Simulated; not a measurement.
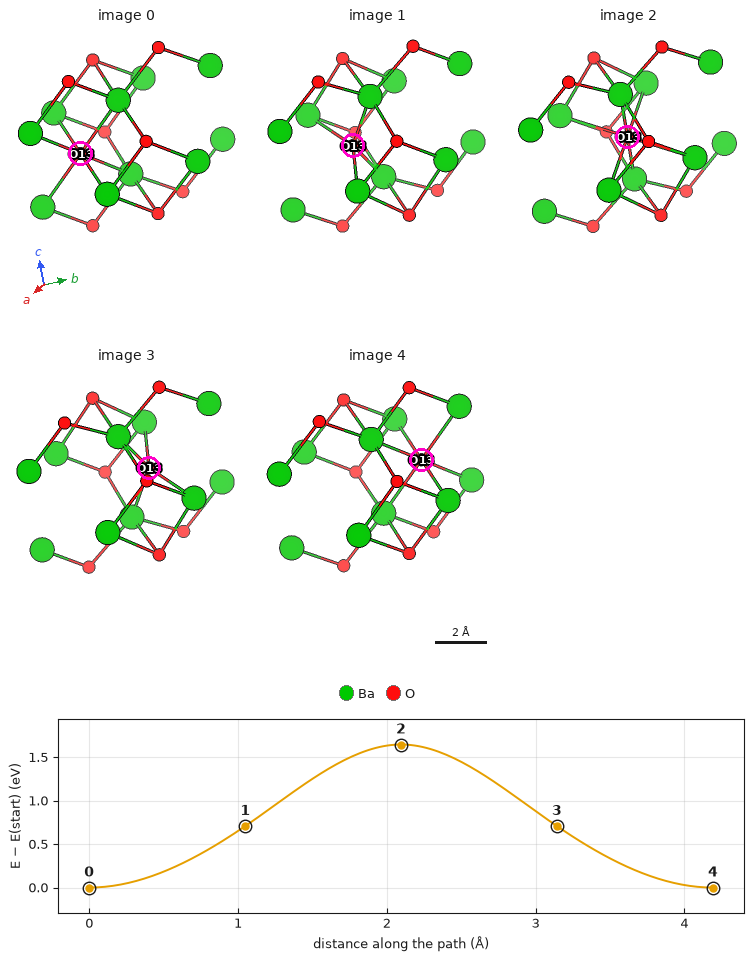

A search for the minimum-energy path of a defect cell of composition Ba₈O₇ with an O vacancy (15 atoms in the cell) by the nudged elastic band. Images are numbered from 0 (start) to 4 (end). Style: ball-and-stick. Shown: the atoms within 5.0 Å of the middle of the path, slightly off an axis. The moving atom is ringed, with any periodic copies. Bonds to atoms that aren't drawn are left out.

Method: DFT, PAW plane waves, PBE. Settings: plane-wave cutoff 420 eV; k-point mesh 2 × 2 × 2; Gaussian smearing 0.1 eV; 3 movable images; climbing image; force threshold 0.1 eV/Å; iteration limit 40.

Describe the mechanism and the energy profile.

Answer. The two ends have nearly the same energy, and the highest point, image 2, lies 1.65 eV above the start. It is a vacancy jump: a nearby atom moves into the empty site and leaves its own site empty. An O atom travels furthest, 3.93 Å from end to end, along [−1 1 0], on a straight line. At the highest image its nearest neighbour (Ba) is 2.30 Å away, against 2.77 Å at the start, and the surrounding atoms stand up to 0.29 Å off the mean of their end positions. The band converged in 8 iterations. The largest component of the band force went from 3.7 to 0.052 eV/Å. The climbing image converged on the top of the path. Its curvatures weren't checked. The force threshold of 0.1 eV/Å is loose, so the barrier is approximate.

Limits of the set-up: the k-point mesh may be coarse for a cell with partly filled bands; the periodic images lie only 7.9 Å apart, so the values are limited by the cell's size.

Run time: the run behind this (15 atoms in its input) took 74 s of wall time on 4 threads of Intel Xeon 6975P-C (Granite Rapids), with a peak memory of 1.6 GiB. Command: `dft run input.yaml --threads 4 --pin off --max-ram 8192MiB --backend cpu --events-out ev --progress --plain --runs-dir out`. The host was shared, and the program was a development build.
